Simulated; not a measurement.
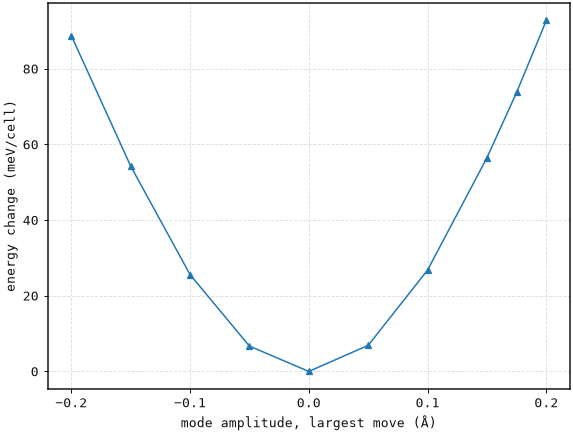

The plot gives the computed energy change against mode amplitude for Ti, space group P6_3/mmc (No. 194).

Structure:
```xyz
2
Lattice="2.9004 0.0000 0.0000 -1.4502 2.5119 0.0000 0.0000 0.0000 4.5910" Properties=species:S:1:pos:R:3 pbc="T T T"
Ti    0.0000    1.6746    1.1477
Ti    1.4502    0.8373    3.4432
```

Displacement pattern for amplitude 1 (x, y, z for each atom, in the order of the cell):
```csv
atom,x,y,z
Ti1,-0.71,-0.71,0.00
Ti2,0.71,0.71,0.00
```

Method: a normal mode of the cell frozen into a crystal at growing amplitude, by plane-wave density functional theory with PAW datasets, free energies less that of the undisturbed cell, pressure positive in compression; scalar-relativistic. Level: PBEsol, no spin polarisation.

wave cutoff 420 eV; k mesh 24×24×14; occupations Gaussian; smearing width 0.15 eV; k shift (0, 0, 0) (mesh steps); start relaxed.

From this curve and the settings, what does the calculation give for the force along the mode and pressure at the same points?

The force along the mode falls from 0.72 eV/Å at mode amplitude −0.200 Å to −0.80 eV/Å at 0.200 Å, and changes sign near 0.000 Å. The pressure goes from −0.607 GPa at mode amplitude −0.200 Å to −0.998 GPa at 0.200 Å, not monotonically, with a high of 0.031 GPa at 0.000 Å.

```json
{"mode amplitude, largest move (Å)": "-0.200", "force along the mode (eV/Å)": "0.72", "pressure (GPa)": "-0.607"}
{"mode amplitude, largest move (Å)": "-0.150", "force along the mode (eV/Å)": "0.65", "pressure (GPa)": "-0.356"}
{"mode amplitude, largest move (Å)": "-0.100", "force along the mode (eV/Å)": "0.49", "pressure (GPa)": "-0.157"}
{"mode amplitude, largest move (Å)": "-0.050", "force along the mode (eV/Å)": "0.26", "pressure (GPa)": "-0.020"}
{"mode amplitude, largest move (Å)": "0.000", "force along the mode (eV/Å)": "0.00", "pressure (GPa)": "0.031"}
{"mode amplitude, largest move (Å)": "0.050", "force along the mode (eV/Å)": "-0.27", "pressure (GPa)": "-0.028"}
{"mode amplitude, largest move (Å)": "0.100", "force along the mode (eV/Å)": "-0.51", "pressure (GPa)": "-0.213"}
{"mode amplitude, largest move (Å)": "0.150", "force along the mode (eV/Å)": "-0.66", "pressure (GPa)": "-0.539"}
{"mode amplitude, largest move (Å)": "0.175", "force along the mode (eV/Å)": "-0.72", "pressure (GPa)": "-0.756"}
{"mode amplitude, largest move (Å)": "0.200", "force along the mode (eV/Å)": "-0.80", "pressure (GPa)": "-0.998"}
```

Cost: 10 of the runs behind this (PBEsol single point; inputs of 2 atoms) needed 7.7 to 16 s of wall time each (median 12 s), on 1 to 2 threads of AMD EPYC 9R45 (Zen 5) or Intel Xeon 6975P-C (Granite Rapids). Launch command of the longest: `dft run input.yaml --threads 2 --pin off --max-ram 5120MiB --backend cpu --events-out ev --progress --plain --runs-dir out`. The hosts were shared with other jobs. The program was a development build.
